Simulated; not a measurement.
System: BeCo, space group Pm-3m (No. 221).

Structure:
```cif
data_structure
_symmetry_space_group_name_H-M 'P 1'
_symmetry_Int_Tables_number 1
_cell_length_a 2.5928
_cell_length_b 2.5928
_cell_length_c 2.5928
_cell_angle_alpha 90.000
_cell_angle_beta 90.000
_cell_angle_gamma 90.000
_cell_volume 17.43
loop_
_atom_site_label
_atom_site_type_symbol
_atom_site_fract_x
_atom_site_fract_y
_atom_site_fract_z
_atom_site_occupancy
Be1 Be 0.00000 0.00000 0.00000 1
Co1 Co 0.50000 0.50000 0.50000 1
```

Input of one of the runs behind the figure:
```
crystal:
  lattice:
    - [2.5458431578, 0.0, 0.0]
    - [0.0, 2.5458431578, 0.0]
    - [0.0, 0.0, 2.5458431578]
  atoms:
    - { symbol: Be, position: [0.0, 0.0, 0.0] }
    - { symbol: Co, position: [0.5, 0.5, 0.5], spin: 0.45 }
basis:
  ecutwfc: 420
kpoints:
  mp_grid: { grid: [16, 16, 16] }
hamiltonian:
  xc: pbe
scf:
  occupations: { method: gaussian, width: 0.1 }
output:
  forces: true
  stress: true
  eigenvalues: true
  populations: true
magnetization:
  spin_polarized: true
relax:
  adjacent_minimum: "off"
  f_tol: 0.008
  max_steps: 50
  cell: { stress_tol: 0.08, p_target: 12.0 }
```

Command:
```bash
dft run input.yaml --threads 1 --pin off --max-ram 1331MiB --backend cpu --events-out ev --progress --plain --runs-dir out
```

How it was computed, with an electronic-structure code: volume, enthalpy and cell of a crystal along a series of hydrostatic pressures at zero temperature, keeping its symmetry; changes are against the given cell; the k mesh follows the cell and the gap; plane waves with PAW datasets, Γ-centred k mesh. Level: PBE, collinear spin.

- wave cutoff: 420 eV
- occupations: Gaussian
- k mesh at zero pressure: 16×16×16
- smearing width at zero pressure: 0.1 eV

Describe the result: the volume change against applied pressure. The applied pressure takes the values −1, 0, 1, 4, 12, 25, 50, 90 GPa.

The volume change falls from 0.52 % at applied pressure −1 GPa to −23.15 % at 90 GPa. The solid is metallic at every point.

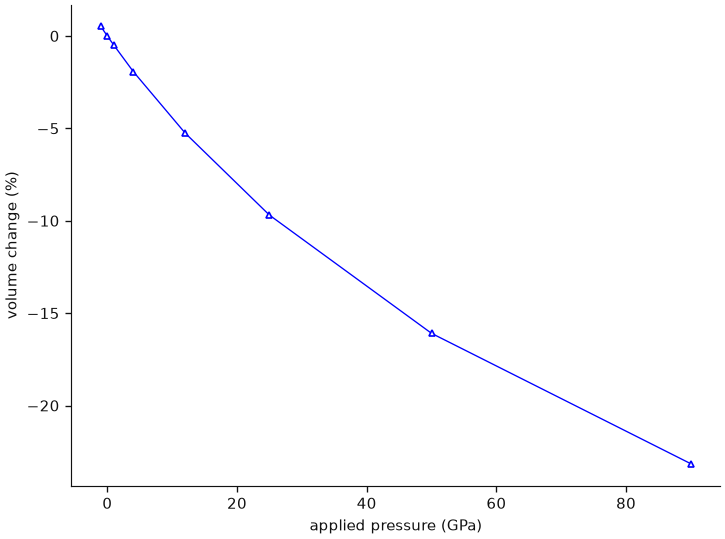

Caveats: far from the equilibrium volume.

Cost: 8 timed runs behind this (inputs of 2 atoms) took 18 to 42 s of wall time each (median 34 s), on one thread of Arm Neoverse V1 (where recorded). Among them: PBE cell relaxation, 33 s. Some hosts were shared, and the program was a development build.
